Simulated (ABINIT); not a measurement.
## ZrSeS: optical-spectrum calculation (part 1 of 2)

The run: optical-spectrum calculation of ZrSeS (3 atoms in the cell). Method and program: Kohn-Sham DFT of a periodic cell, PBEsol, PseudoDojo NC SR PBEsol v0.4.1 standard, no spin polarisation (ABINIT 10.8.3).

The structure derives from a Materials Project entry.

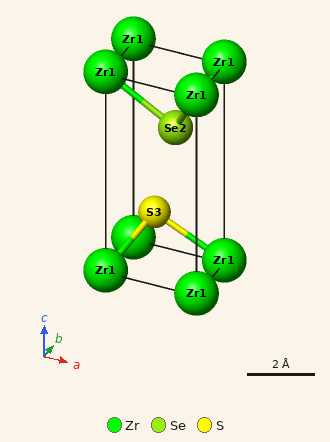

Fig. 1: The structure (ball-and-stick view of the cell of the calculation, seen slightly off an axis; atoms are numbered from 1 in the order of the input). An atom can appear more than once, as a periodic image. Near neighbours in the periodic cell (some may lie outside the picture): Zr has 3 S at 2.57 Å and 3 Se at 2.70 Å; Se has 3 Zr at 2.70 Å; S has 3 Zr at 2.57 Å.

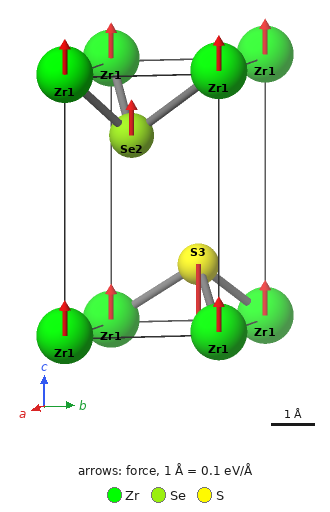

Fig. 2: Forces on the atoms as red arrows (ball-and-stick view of the cell of the calculation, seen slightly off an axis; atoms are numbered from 1 in the order of the input). The largest act on S3 (0.17 eV/Å); Se2 (0.09 eV/Å); Zr1 (0.09 eV/Å). The geometry is not a stationary point of this energy.

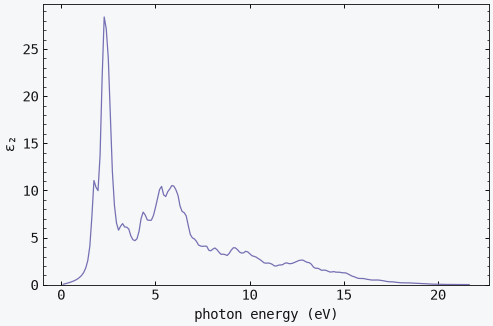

Fig. 3: Imaginary part of the dielectric function (first component that the program prints). The highest peak, 28.4, lies at 2.29 eV.

The input and output of the run follow.

### Input file
```
# Datasets
ndtset 3

# Pseudopotentials
pp_dirpath "./"
pseudos "Zr.upf, Se.upf, S.upf"

# Structure
acell 7.0865180069 7.0865180068 11.7821039261
rprim
     1.0000000000     0.0000000000     0.0000000000
    -0.5000000000     0.8660254038     0.0000000000
     0.0000000000     0.0000000000     1.0000000000
ntypat 3
znucl 40 34 16
natom 3
typat 1 2 3
xred
            0.0            0.0   0.0125095500
            2/3            1/3   0.7533784300
            1/3            2/3   0.2341120300

# Plane-wave basis
ecut 1170.089609 eV

# k points
ngkpt 8 8 6
nshiftk 1
shiftk 0.0 0.0 0.5
istwfk *1

# Exchange and correlation
ixc -116133

# Bands and occupations
occopt 1

# SCF cycle
nstep 80
diemac 6.0

# Output
iomode 3
prteig 0
prtebands 0

# Dataset 1: ground state
nband1 17
tolvrs1 1.0e-12
prtden1 1
prtwf1 0
kptopt1 1

# Dataset 2: empty bands at fixed density
iscf2 -2
getden2 1
nband2 33
nbdbuf2 4
tolwfr2 1.0e-12
nstep2 120
prtden2 0
kptopt2 1

# Dataset 3: wave functions and velocity matrix elements in the full zone
optdriver3 8
wfk_task3 "wfk_optics_fullbz"
getwfk3 2
nband3 29
kptopt3 1
prtevk3 1
inclvkb3 2
```

### File optic.abi
```
&FILES
 ddkfile_1 = 'runo_DS3_1_EVK.nc',
 ddkfile_2 = 'runo_DS3_2_EVK.nc',
 ddkfile_3 = 'runo_DS3_3_EVK.nc',
 wfkfile = 'runo_DS3_WFK.nc'
/
&PARAMETERS
 broadening = 0.005512,
 domega = 0.002,
 maxomega = 0.8,
 scissor = 0.018375,
 tolerance = 0.002
/
&COMPUTATIONS
 num_lin_comp = 2,
 lin_comp = 11,33,
 num_nonlin_comp = 2,
 nonlin_comp = 333,311
/
```

Command:
```bash
abinit run.abi > log 2>&1
optic optic.abi > optic.log 2>&1
```

### The program's output
```
.Version 10.8.3 of ABINIT
 DATASET    1 : space group P3 m 1 (#156); Bravais hP (primitive hexag.)
================================================================================
 Values of the parameters that define the memory need for DATASET  1.
     intxc =       0    ionmov =       0      iscf =       7    lmnmax =       6
     lnmax =       6     mgfft =      72  mpssoang =       3    mqgrid =    3478
     natom =       3  nloc_mem =       1    nspden =       1   nspinor =       1
    nsppol =       1      nsym =       6    n1xccc =    2501    ntypat =       3
    occopt =       1   xclevel =       2
       mpw =        6940          nfft =      145800          nkpt =          45
================================================================================
================================================================================

 DATASET    2 : space group P3 m 1 (#156); Bravais hP (primitive hexag.)
================================================================================
 Values of the parameters that define the memory need for DATASET  2.
     intxc =       0    ionmov =       0      iscf =      -2    lmnmax =       6
     lnmax =       6     mgfft =      72  mpssoang =       3    mqgrid =    3478
     natom =       3  nloc_mem =       1    nspden =       1   nspinor =       1
    nsppol =       1      nsym =       6    n1xccc =    2501    ntypat =       3
    occopt =       1   xclevel =       2
       mpw =        6940          nfft =      145800          nkpt =          45
================================================================================
================================================================================

 DATASET    3 : space group P3 m 1 (#156); Bravais hP (primitive hexag.)
================================================================================
 Values of the parameters that define the memory need for DATASET  3.
     intxc =       0    ionmov =       0      iscf =       7    lmnmax =       6
     lnmax =       6     mgfft =      72  mpssoang =       3    mqgrid =    3478
     natom =       3  nloc_mem =       1    nspden =       1   nspinor =       1
    nsppol =       1      nsym =       6    n1xccc =    2501    ntypat =       3
    occopt =       1   xclevel =       2
       mpw =        6940          nfft =      145800          nkpt =          45
================================================================================
================================================================================

--------------------------------------------------------------------------------
------------- Echo of variables that govern the present computation ------------
--------------------------------------------------------------------------------
 -outvars: echo values of preprocessed input variables --------
            acell      7.0865180069E+00  7.0865180068E+00  1.1782103926E+01 Bohr
              amu      9.12240000E+01  7.89600000E+01  3.20660000E+01
           diemac      6.00000000E+00
             ecut      4.30000000E+01 Hartree
           getden1          0
           getden2          1
           getden3          0
           getwfk1          0
           getwfk2          0
           getwfk3          2
             iscf1          7
             iscf2         -2
             iscf3          7
              ixc     -116133
           jdtset        1    2    3
         kptrlatt        8    0    0      0    8    0      0    0    6
          kptrlen      5.66921441E+01
            natom           3
            nband1         17
            nband2         33
            nband3         29
           nbdbuf1          0
           nbdbuf2          4
           nbdbuf3          0
           ndtset           3
            ngfft          45      45      72
             nkpt          45
            nstep1         80
            nstep2        120
            nstep3         80
             nsym           6
           ntypat           3
        optdriver1          0
        optdriver2          0
        optdriver3          8
           prtden1          1
           prtden2          0
           prtden3          1
        prtebands           0
           prteig           0
           prtevk1          0
           prtevk2          0
           prtevk3          1
            prtwf1          0
            prtwf2          1
            prtwf3          1
            rprim      1.0000000000E+00  0.0000000000E+00  0.0000000000E+00
                      -5.0000000000E-01  8.6602540380E-01  0.0000000000E+00
                       0.0000000000E+00  0.0000000000E+00  1.0000000000E+00
           shiftk      0.00000000E+00  0.00000000E+00  5.00000000E-01
          spgroup         156
           tolvrs1     1.00000000E-12
           tolvrs2     0.00000000E+00
           tolvrs3     0.00000000E+00
           tolwfr1     0.00000000E+00
           tolwfr2     1.00000000E-12
           tolwfr3     0.00000000E+00
            typat      1  2  3
         wfk_task1          0
         wfk_task2          0
         wfk_task3          7
           xangst      0.0000000000E+00  0.0000000000E+00  7.7994803664E-02
                       1.8750119157E+00  1.0825386343E+00  4.6971795734E+00
                       1.7639223922E-11  2.1650772685E+00  1.4596465752E+00
            xcart      0.0000000000E+00  0.0000000000E+00  1.4738881817E-01
                       3.5432590035E+00  2.0457015395E+00  8.8763829579E+00
                       3.3333302286E-11  4.0914030789E+00  2.7583322678E+00
             xred      0.0000000000E+00  0.0000000000E+00  1.2509550000E-02
                       6.6666666667E-01  3.3333333333E-01  7.5337843000E-01
                       3.3333333333E-01  6.6666666667E-01  2.3411203000E-01
            znucl       40.00000   34.00000   16.00000

================================================================================

 chkinp: Checking input parameters for consistency, jdtset=   1.

 chkinp: Checking input parameters for consistency, jdtset=   2.

 chkinp: Checking input parameters for consistency, jdtset=   3.

================================================================================
== DATASET  1 ==================================================================

--- !DatasetInfo
iteration_state: {dtset: 1, }
dimensions: {natom: 3, nkpt: 45, mband: 17, nsppol: 1, nspinor: 1, nspden: 1, mpw: 6940, }
cutoff_energies: {ecut:  43.0, pawecutdg:  -1.0, }
electrons: {nelect:   3.40000000E+01, charge:   0.00000000E+00, occopt:   1.00000000E+00, tsmear:   1.00000000E-02, }
meta: {optdriver: 0, ionmov: 0, optcell: 0, iscf: 7, paral_kgb: 0, }
...

 Real(R)+Recip(G) space primitive vectors, cartesian coordinates (Bohr,Bohr^-1):
 R(1)=  7.0865180  0.0000000  0.0000000  G(1)=  0.1411130  0.0814716  0.0000000
 R(2)= -3.5432590  6.1371046  0.0000000  G(2)=  0.0000000  0.1629433  0.0000000
 R(3)=  0.0000000  0.0000000 11.7821039  G(3)=  0.0000000  0.0000000  0.0848745
 Unit cell volume ucvol=  5.1241198E+02 bohr^3
 Angles (23,13,12)=  9.00000000E+01  9.00000000E+01  1.20000000E+02 degrees

 getcut: wavevector=  0.0000  0.0000  0.0000  ngfft=  45  45  72
         ecut(hartree)=     43.000   => boxcut(ratio)=   2.07019

--- Pseudopotential description ------------------------------------------------
- pspini: atom type   1  psp file is ./Zr.upf
  40.00000  12.00000  180301                  znucl, zion, pspdat
12 -116133 2 -1 1604                          pspcod,pspxc,lmax,lloc,mmax
     nproj     2     2     2

- pspini: atom type   2  psp file is ./Se.upf
  34.00000  16.00000  180301                  znucl, zion, pspdat
12 -116133 2 -1 1198                          pspcod,pspxc,lmax,lloc,mmax
     nproj     2     2     2

- pspini: atom type   3  psp file is ./S.upf
  16.00000   6.00000  180301                  znucl, zion, pspdat
12 -116133 2 -1 1146                          pspcod,pspxc,lmax,lloc,mmax
     nproj     2     2     2

   1.93067405E+03                                ecore*ucvol(ha*bohr**3)
--------------------------------------------------------------------------------

================================================================================

--- !BeginCycle
iteration_state: {dtset: 1, }
solver: {iscf: 7, nstep: 80, nline: 4, wfoptalg: 0, }
tolerances: {tolvrs: 1.00E-12, }
...
```

Cost: the ABINIT run behind this (3 atoms in its input) took 15 min of wall time on one thread of Arm Neoverse V2. The host was shared, so the time is rough.
